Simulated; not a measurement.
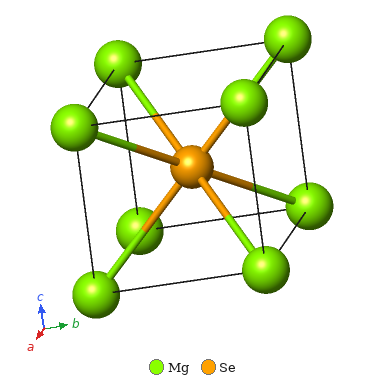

System: MgSe, space group Fm-3m (No. 225). The picture shows the cell.

Structure:
```yaml
crystal:
  lattice:
    - [0.00000, 2.72550, 2.72550]
    - [2.72550, 0.00000, 2.72550]
    - [2.72550, 2.72550, 0.00000]
  atoms:
    - { symbol: Mg, position: [0.00000, 0.00000, 0.00000] }
    - { symbol: Se, position: [0.50000, 0.50000, 0.50000] }
```

Method: biaxial strain in the xy plane and strain along z of a crystal, fractional coordinates fixed, by plane-wave density functional theory with PAW datasets, free energies less that of the undisturbed cell, pressure positive in compression. Level: r2SCAN, no spin polarisation.

wave cutoff 500 eV; k mesh 8×8×8; occupations Gaussian; smearing width 0.05 eV; k shift (0, 0, 0) (mesh steps); start as given.

Describe the result: the map of the energy change and pressure over strain zz and strain xx = yy. The grid: strain zz −0.05, −0.025, 0, 0.025, 0.05 ; strain xx = yy −0.05, −0.025, 0, 0.025, 0.05.

At the origin the energy is lower than all eight neighbouring grid points, so a minimum lies at or close to the given structure. The energy change is least, 0 meV/atom, at strain zz of 0 and strain xx = yy of 0, and largest, 130 meV/atom, at strain zz of −0.05 and strain xx = yy of −0.05. Near the origin the softest direction lies along strain zz, turned by about 18° so that strain xx = yy takes the opposite sign; the curvature across the valley is 3.4 times that along it. The pressure is least, −6.78 GPa, at strain zz of 0.05 and strain xx = yy of 0.05, and largest, 15.35 GPa, at strain zz of −0.05 and strain xx = yy of −0.05.

Energy change (meV/atom); rows strain xx = yy, columns strain zz:
|  | −0.05 | −0.025 | 0 | 0.025 | 0.05 |
| --- | --- | --- | --- | --- | --- |
| −0.05 | 130 | 95 | 74 | 65 | 64 |
| −0.025 | 63 | 34 | 20 | 16 | 21 |
| 0 | 30 | 8 | 0 | 2 | 12 |
| 0.025 | 25 | 9 | 7 | 15 | 31 |
| 0.05 | 40 | 31 | 35 | 49 | 69 |

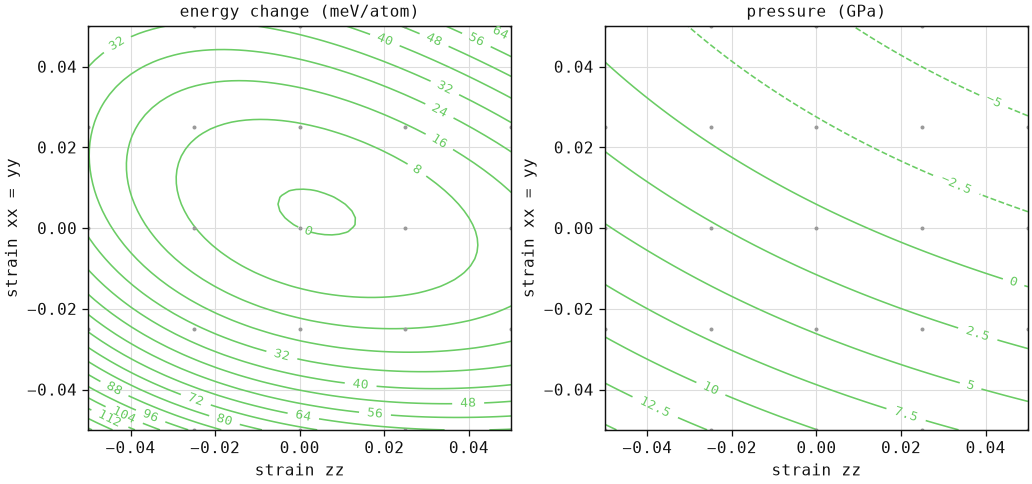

Caveats: reference crystal is not relaxed.

Time and hardware: 25 of the runs behind this (r2SCAN single point; inputs of 2 atoms) needed 3.2 to 7.8 s of wall time each (median 6 s), on one thread of Arm Neoverse V1. Launch command: `dft run input.yaml --threads 1 --pin off --max-ram 2560MiB --backend cpu --events-out ev --progress --plain --runs-dir out`. The hosts were shared with other jobs. The program was a development build.
